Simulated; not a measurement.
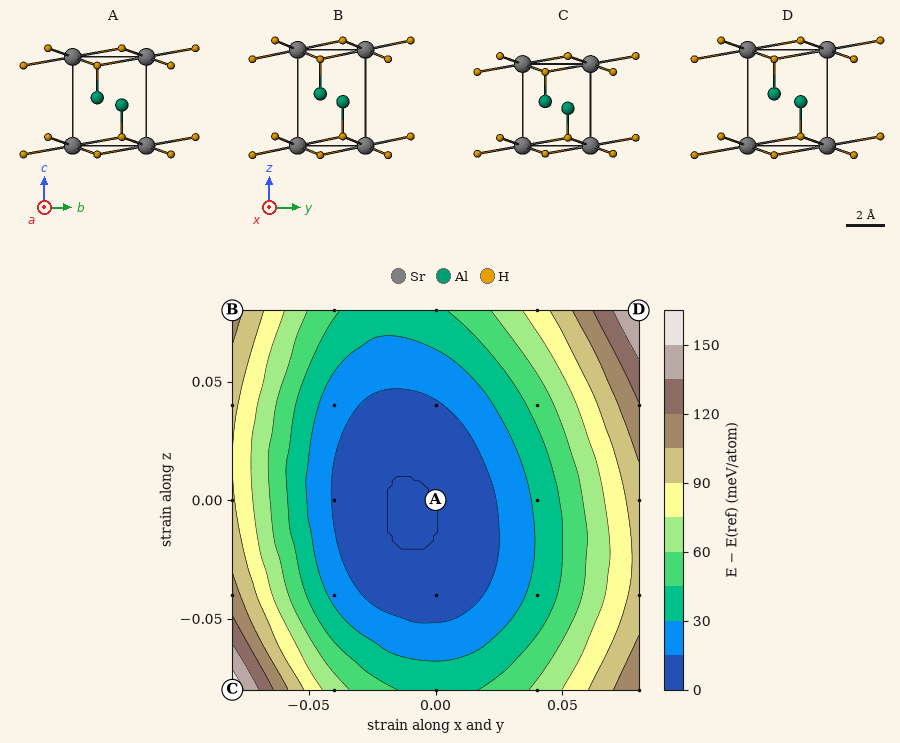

A crystal of SrAl2H2 (P-3m1): the cell is strained equally along x and y and separately along z, with the atoms kept at their fractional coordinates. x, y and z are the Cartesian axes of the input. The map is interpolated between the computed points (dots). The lettered frames are marked on it. Style: ball-and-stick. Shown: the cell of the calculation, along the a axis.

The calculation used an electronic-structure code, DFT PBEsol, scalar-relativistic, plane waves, PAW. Set-up: plane-wave cutoff 420 eV; k-point mesh 12 × 12 × 10; occupations gaussian; smearing width 0.15 eV; no spin polarisation. Energies (free energies at the smearing named) are counted from the cell as listed in its source, which wasn't relaxed.

Where is the lowest point of the map, and what else does it tell?

In pairs of (strain along x and y; strain along z): the lowest computed point lies at (0.000, 0.000) (0.0 meV/atom), the highest at (−0.080, −0.080) (161.4 meV/atom). The valley is tilted: raising the in-plane strain is made harder by raising the strain along z (cross term 0.15 of the geometric mean of the two curvatures). Over the ranges scanned the energy rises more along the first axis, the in-plane strain. The pressure runs from −8.5 GPa at (0.080, 0.080) to 19.0 GPa at (−0.080, −0.080). The frames lie at A (0.000, 0.000): 0.0 meV/atom, B (−0.080, 0.080): 111.8 meV/atom, C (−0.080, −0.080): 161.4 meV/atom, D (0.080, 0.080): 154.0 meV/atom.

Timing: 25 of the runs behind this (PBEsol single point; inputs of 5 atoms) took 10 to 16 s of wall time each (median 13 s), on one thread of Arm Neoverse V1. Launch command: `dft run input.yaml --threads 1 --pin off --max-ram 2560MiB --backend cpu --events-out ev --progress --plain --runs-dir out`. The hosts were shared with other jobs. The program was a development build.
